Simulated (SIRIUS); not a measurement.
# Energy of PbS along an even scaling of the cell

System: PbS (R3m, 2 atoms in the cell).
Method: Kohn-Sham DFT of a periodic cell, PBEsol, dojo-sr-pbesol-0.4.1-standard, no spin polarisation (SIRIUS 7.10.0).

The 7 runs differ only in the geometry, by an even scaling of the cell at fixed fractional positions. The structure derives from a Materials Project entry.

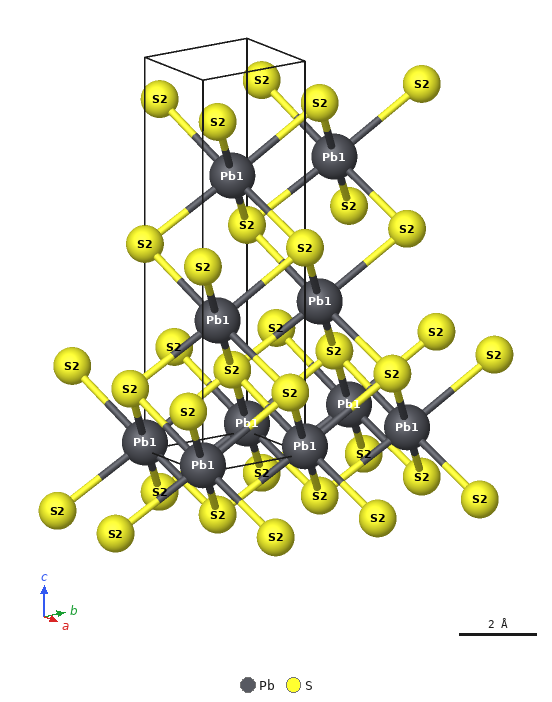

Figure 1. The structure of run 4 (ball-and-stick view of the cell 3 times as large as that of the calculation, set on its symmetry axes, repeated 1 × 2 × 1, seen slightly off an axis; bonded neighbours outside the cell are drawn too; atoms are numbered from 1 in the order of the input).

## Input of run 4
```
{
  "control": {
    "processing_unit": "cpu",
    "verbosity": 2,
    "num_bands_to_print": 17,
    "print_forces": true,
    "print_stress": true
  },
  "parameters": {
    "electronic_structure_method": "pseudopotential",
    "xc_functionals": ["XC_GGA_X_PBE_SOL", "XC_GGA_C_PBE_SOL"],
    "gk_cutoff": 7.5,
    "pw_cutoff": 15.0,
    "ngridk": [8, 8, 8],
    "shiftk": [0, 0, 0],
    "smearing": "fermi_dirac",
    "smearing_width": 0.0018374661,
    "num_bands": 17,
    "num_mag_dims": 0,
    "num_dft_iter": 100,
    "energy_tol": 1e-08,
    "density_tol": 1e-06
  },
  "iterative_solver": {
    "type": "davidson",
    "min_tolerance": 1e-09,
    "tolerance_scale": [0.1, 0.25]
  },
  "mixer": {
    "type": "anderson",
    "beta": 0.7,
    "max_history": 8
  },
  "settings": {
    "tol_ne": 1e-10,
    "pseudo_grid_cutoff": 6.5
  },
  "unit_cell": {
    "lattice_vectors": [
      [3.992352017947, 2.304985512166, 6.523176321047],
      [-3.992352017947, 2.304985512166, 6.523176321047],
      [0.0, -4.609971024522, 6.523176321047]
    ],
    "atom_coordinate_units": "lattice",
    "atom_types": ["Pb", "S"],
    "atom_files": {
      "S": "S.json",
      "Pb": "Pb.json"
    },
    "atoms": {
      "Pb": [
        [0.98056578, 0.98056578, 0.98056578]
      ],
      "S": [
        [0.47503555, 0.47503555, 0.47503555]
      ]
    }
  }
}
```

Command:
```bash
upf_to_json S.upf
upf_to_json Pb.upf
OMP_NUM_THREADS=1 sirius.scf --input=sirius.json --output=out.json --task=0
```

Run 3 has the same physical settings and fractional positions; its lattice vectors (Å) are:
```
   2.098482    1.211559    3.428748
  -2.098482    1.211559    3.428748
   0.000000   -2.423119    3.428748
```

## Results, with one run withheld

```tsv
run	volume per atom (Å³)	free energy per atom, from the lowest run given (meV)	pressure (GPa)	gap on the mesh (eV)
1	25.085	3.13	1.61	0.15
2	25.618	0.00	0.28	0.22
3	26.152	?	?	?
4	26.686	5.93	−1.99	0.36
5	27.220	14.19	−2.96	0.42
6	27.753	25.51	−3.83	0.48
7	28.287	39.55	−4.60	0.54
```

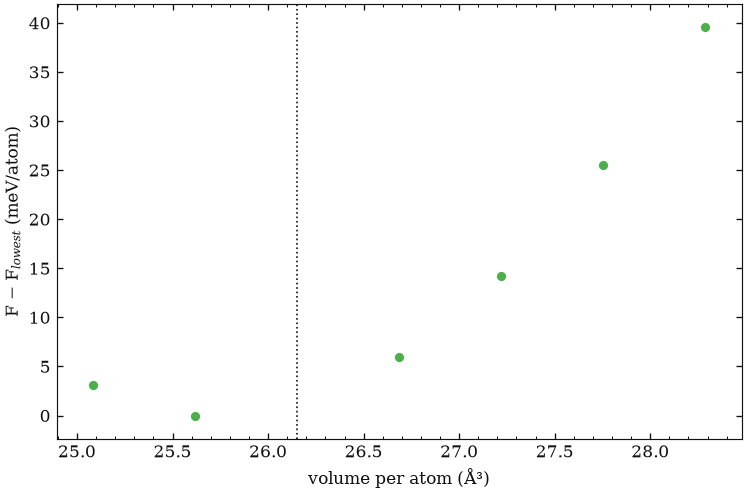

Figure 2. Free energy per atom of the runs given; the dotted line marks run 3.

Estimate the energy of run 3 from the others.

A cubic polynomial in V^(−2/3) (the Birch–Murnaghan form), fitted to the 6 runs given, misses them by at most 0.01 meV per atom. With x = V^(−2/3) − 0.11184 Å⁻², it reads F = 6.5744 − 4664.1 x + 8.1067e+05 x² + 7.8297e+05 x³ (meV per atom). At run 3 it gives 1.07 meV per atom, and the run itself gives 1.07. The slope of the fit gives a pressure −dF/dV of −0.91 GPa there, and the run prints −0.92 GPa. The fit has its minimum at 25.741 Å³ per atom, where V d²F/dV² gives 59.5 GPa. Cell shape and fractional positions are held, so this is the stiffness under even scaling; the relaxed bulk modulus wasn't computed. The gap on the mesh goes, without turning, from 0.15 eV in run 1 to 0.54 eV in run 7; run 3 has 0.29 eV. These are gaps of this functional on this mesh, which can miss the band edges; they aren't the measured gap.

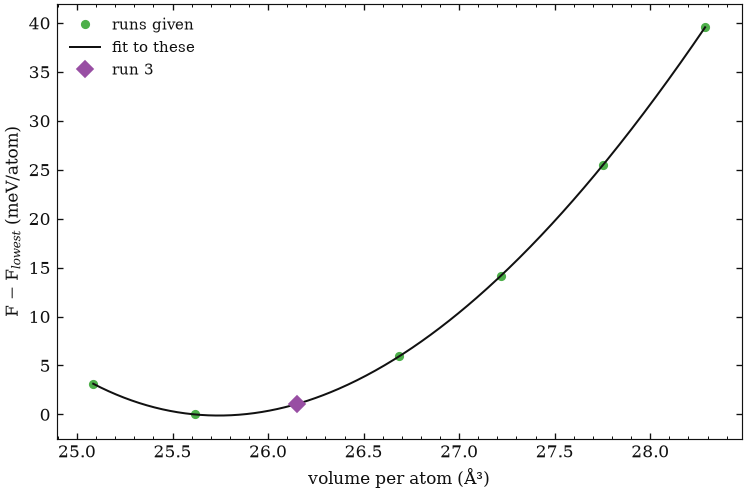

Figure 3. The fit and the withheld run.

## Some lines of the output (run 3)
```
[...]
[find] Total energy                   :     -81.32579537 (Ha),    -162.65159075 (Ry)
[find] Free energy (E-TS)             :     -81.32580552 (Ha),    -162.65161104 (Ry)
[find] band gap (eV)                  :       0.29120689
[find] Efermi                         :       0.31832732
[find] Total energy                   :     -81.32579538 (Ha),    -162.65159076 (Ry)
[find] Free energy (E-TS)             :     -81.32580554 (Ha),    -162.65161108 (Ry)
[find] band gap (eV)                  :       0.29110279
[find] Efermi                         :       0.31833021
[find] Total energy                   :     -81.32579538 (Ha),    -162.65159077 (Ry)
[find] band gap (eV)                  :       0.29109080
[find] Efermi                         :       0.31833092
[find] Total energy                   :     -81.32579539 (Ha),    -162.65159077 (Ry)
[find] band gap (eV)                  :       0.29111857
[find] Efermi                         :       0.31833036
```

Notes: Spin–orbit coupling is left out, which matters for Pb.

Cost: 7 timed runs behind this (PBEsol single point; inputs of 2 atoms) needed 68 to 95 s of wall time each (median 89 s), on one thread of Arm Neoverse V1. The hosts were shared, so the times are rough.
